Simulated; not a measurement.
System: GaSb, space group I-4m2 (No. 119).

Structure:
```xyz
2
Lattice="-2.7657 2.7657 1.5811 2.7657 -2.7657 1.5811 2.7657 2.7657 -1.5811" Properties=species:S:1:pos:R:3 pbc="T T T"
Ga    2.7657    0.0000    0.7905
Sb    0.0000    0.0000    0.0000
```

Computed with an electronic-structure code: deformation of a crystal at fixed volume, lengths along the axis scaled against those across it, fractional coordinates fixed, by plane-wave density functional theory with PAW datasets, free energies less that of the undisturbed cell, pressure positive in compression; scalar-relativistic. Level: PBE, no spin polarisation.

| setting | value |
| --- | --- |
| wave cutoff | 420 eV |
| k mesh | 24×24×24 |
| occupations | Gaussian |
| smearing width | 0.15 eV |
| k shift | (0, 0, 0) (mesh steps) |
| start | relaxed |
| path | tetragonal |
| axis direction | (0, 0, 1) (Cartesian unit vector) |

What does the calculation give for the energy change and pressure against relative axial ratio? The relative axial ratio takes the values 0.80, 0.85, 0.92, 0.96, 1.00, 1.05, 1.10, 1.20.

The energy change is 173 meV/atom at relative axial ratio 0.80 and 62 meV/atom at 1.20; the lowest computed point is at relative axial ratio 1.00 (0 meV/atom), in a single well. The pressure goes from 3.897 GPa at relative axial ratio 0.80 to 2.331 GPa at 1.20, not monotonically, with a low of −0.052 GPa at 0.96.

| axial ratio relative to the start | energy change (meV/atom) | pressure (GPa) |
| --- | --- | --- |
| 0.80 | 173 | 3.897 |
| 0.85 | 86 | 1.627 |
| 0.92 | 19 | 0.204 |
| 0.96 | 3 | −0.052 |
| 1.00 | 0 | 0.005 |
| 1.05 | 7 | 0.309 |
| 1.10 | 22 | 0.843 |
| 1.20 | 62 | 2.331 |

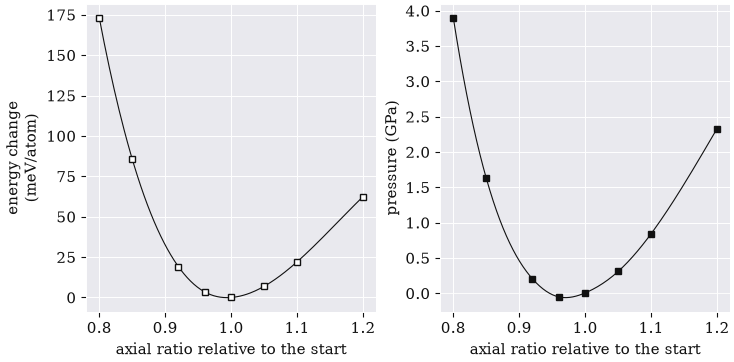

Note: the atomic fractions, and in a volume scan the shape, are frozen while scaling, which makes layered, chain and framework solids too stiff.

Time and hardware: 8 of the runs behind this (PBE single point; inputs of 2 atoms) needed 36 to 56 s of wall time each (median 38 s), on one thread of Intel Xeon 6975P-C (Granite Rapids). Launch command: `dft run input.yaml --threads 1 --pin off --max-ram 2560MiB --backend cpu --events-out ev --progress --plain --runs-dir out`. The hosts were shared with other jobs. The program was a development build.
